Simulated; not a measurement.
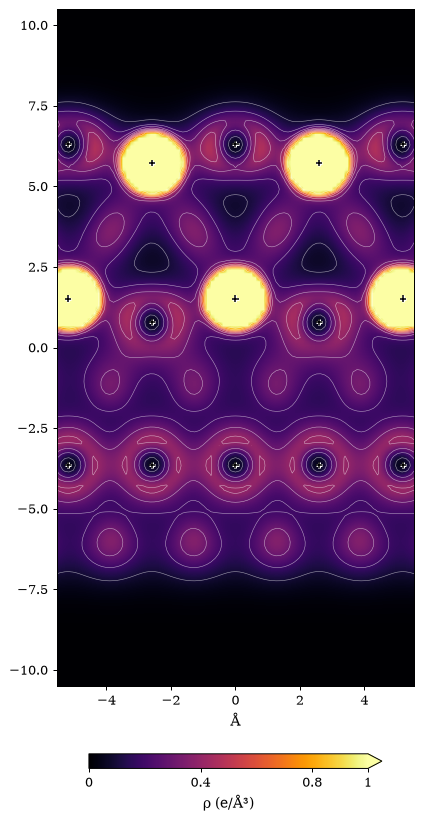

The valence charge density (pseudo) on a plane through atoms (crosses mark nuclei in the plane).

Theory: DFT PBE, scalar-relativistic, plane waves, PAW.

Candidates:
A. Hf3N2 (slab), a = 3.23 Å, b = 3.23 Å, c = 20.27 Å, α = 90.00°, β = 90.00°, γ = 120.00°. Changed on purpose from its base cell (repeats removed: 1).
B. In2Au, a = 6.69 Å, b = 6.69 Å, c = 6.69 Å, α = 90.00°, β = 90.00°, γ = 90.00°. Space group Fm-3m; computed without spin polarisation.
C. HfSi2 (slab), a = 3.66 Å, b = 3.68 Å, c = 28.01 Å, α = 90.00°, β = 90.00°, γ = 90.00°. Built by placing these elements on a known structure type.

Q: Which system is this?

A: Candidate C: HfSi2 on the (110) plane of the calculation cell, a cut from vacuum to vacuum, which holds Si and Hf. Hf–Si (2.66 Å): the density is about 0.36 e/Å³ at the midpoint.

Time and hardware: 3 timed runs behind this (inputs of 3 to 12 atoms) needed 1.4 s to 8 min of wall time each, on 2 to 4 threads of Arm Neoverse V1 or Arm Neoverse V2. The hosts were shared, and the program was a development build.
